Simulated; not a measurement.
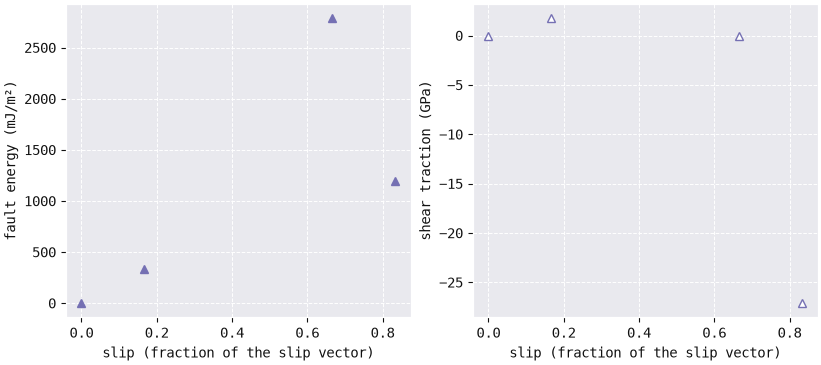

The picture above shows the fault energy and shear traction against slip for TiAl, space group P-6m2 (No. 187).

Starting cell:
```yaml
crystal:
  lattice:
    - [-2.84782, 0.00000, 0.00000]
    - [-1.42391, -2.46629, 0.00000]
    - [0.00000, 0.00000, 13.85983]
  atoms:
    - { symbol: Ti, position: [0.00000, 0.00000, 0.24998] }
    - { symbol: Ti, position: [0.00000, 0.00000, 0.58332] }
    - { symbol: Ti, position: [0.00000, 0.00000, 0.91665] }
    - { symbol: Al, position: [0.33333, 0.33333, 0.08332] }
    - { symbol: Al, position: [0.33333, 0.33333, 0.41665] }
    - { symbol: Al, position: [0.33333, 0.33333, 0.74998] }
```

Calculation: rigid slide of a crystal across a plane by tilting cell vector c, one fault a cell, unrelaxed, by plane-wave density functional theory with PAW datasets, free energies less that of the undisturbed cell; scalar-relativistic. Level: PBEsol, no spin polarisation.

```
          setting                                       value
      wave cutoff                                      420 eV
           k mesh                                     24×24×5
      occupations                                    Gaussian
   smearing width                                     0.15 eV
          k shift                      (0, 0, 0) (mesh steps)
            start                                     relaxed
height of the cut               0 (fraction of cell vector c)
      slip vector  (1, 1) (multiples of cell vectors a and b)
```

The points at slip 0.3333 and 0.5000 are left out of the plot. What values does the calculation give there?

```json
{"slip (fraction of the slip vector)": "0.3333", "fault energy (mJ/m²)": "228.1", "shear traction (GPa)": "0.00"}
{"slip (fraction of the slip vector)": "0.5000", "fault energy (mJ/m²)": "1252.8", "shear traction (GPa)": "24.98"}
```

Run times: 6 of the runs behind this (PBEsol single point; inputs of 6 atoms) took 48 s to 2.7 min of wall time each (median 2.4 min), on 2 threads of Arm Neoverse N1. Launch command: `dft run input.yaml --threads 2 --pin off --max-ram 5120MiB --backend cpu --events-out ev --progress --plain --runs-dir out`. The hosts were shared, and the program was a development build.
